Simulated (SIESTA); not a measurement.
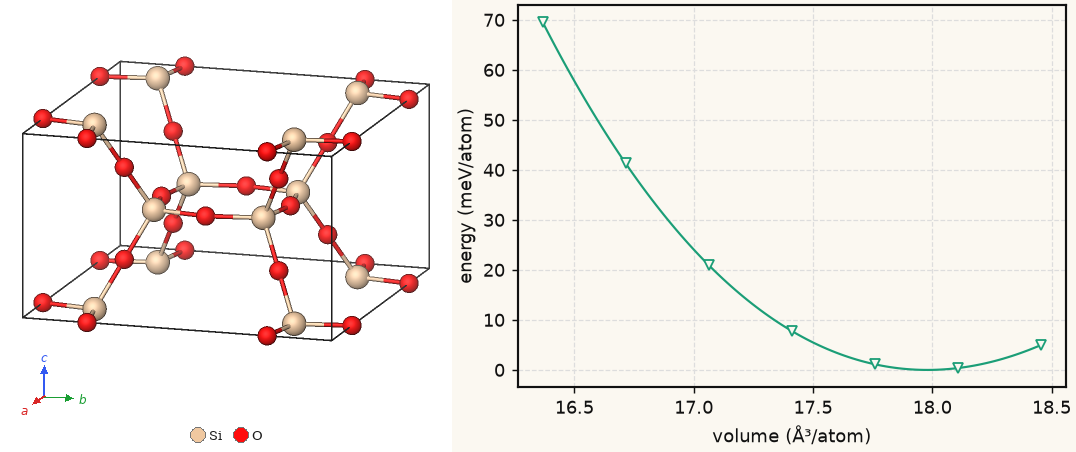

The plot gives the computed energy against volume for SiO₂, space group I4/mmm (No. 139). The conventional cell is drawn beside the plot.

Cell as given: a = 6.842 Å, b = 6.842 Å, c = 6.842 Å, α = 98.38°, β = 98.38°, γ = 135.12°; 12 atoms.

Computed with SIESTA 5.4.2: DFT in numerical atomic orbitals with pseudopotentials, no spin polarisation; energies at scaled volumes of the given cell, shape and fractions fixed, counted from the fit's minimum, third-order Birch-Murnaghan fit. Level: PBEsol.

- k mesh: 4×4×4
- occupations: Fermi–Dirac
- smearing width: 0.05 eV
- potentials: PseudoDojo 0.4 standard, converted to PSML, two zetas on semicore shells
- program settings: basis DZP, mesh cutoff 800 Ry

This calculation gives: equilibrium volume 17.98 Å³/atom and bulk modulus 132 GPa.

Now the level changes from PBEsol to LDA. Predict the effect.

The equilibrium volume falls from 17.98 to 17.52 Å³/atom (−2.6 %) and the bulk modulus rises from 132 to 139 GPa (+5.3 %).

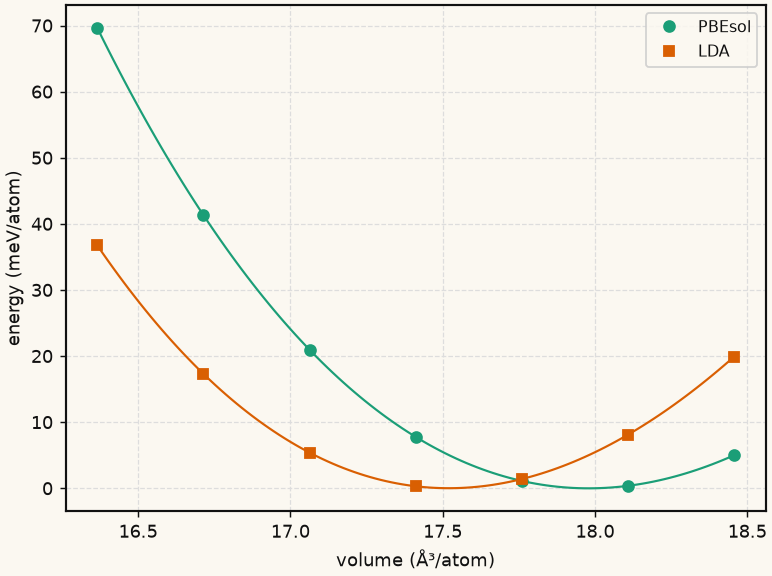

The two results together.

For both, limits of the calculation: mulliken charges mean little with such far-reaching orbitals; the atomic fractions, and in a volume scan the shape, are frozen while scaling, which makes layered, chain and framework solids too stiff.

V0 and the bulk modulus come from third-order Birch–Murnaghan fits.

Wall-clock times with 12 atoms in the input, where recorded: LDA single point (7 runs), 2.1 to 2.7 min each; PBEsol single point (6 runs), 2.8 to 13 min each; LDA equation of state, 17 min; PBEsol equation of state, 60 min. They ran on one thread of Intel Xeon 6975P-C (Granite Rapids) or Intel Xeon at 2.5 GHz (Skylake/Cascade Lake). This isn't a like-for-like benchmark. The hosts were shared, so the times are rough.
